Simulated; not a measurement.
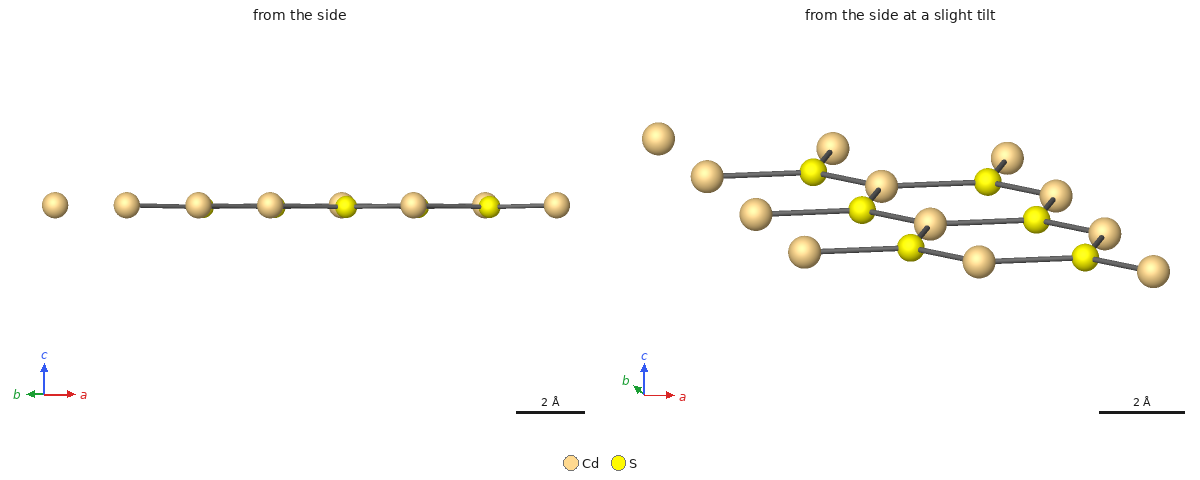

A ball-and-stick picture of a periodic sheet, seen from the side and from the side at a slight tilt. The surface normal points up in side views; the vacuum is left out. 2×3 cells are drawn in the plane, with atoms at the edges repeated.

The cell holds 1 Cd, 1 S.

### Give the termination of both faces.

The top face ends in Cd and S, the bottom face in Cd and S. The two faces are alike.

### What is its extent along the surface normal?

About 0.1 Å from the lowest to the highest atom.

### Describe the bonding.

Around each Cd lie three S in a distorted trigonal planar arrangement at about 2.4 to 2.6 Å. Around each S lie three Cd in a distorted trigonal planar arrangement at about 2.4 to 2.6 Å. The contacts within bonding distance build CdS layers parallel to the surface.

The initial geometry was a structure listed in the Materials Project. The cell was then strained or its atoms displaced on purpose. A calculation with the program used it as input.

At this level of theory the run's own cell isn't at rest (forces up to 0.8 eV/Å), so its distances can differ from those at equilibrium, the more so the softer the solid.

The LDA single point behind this (2 atoms in its input) needed 14 s of wall time on one thread (processor not recorded). The program was a development build.
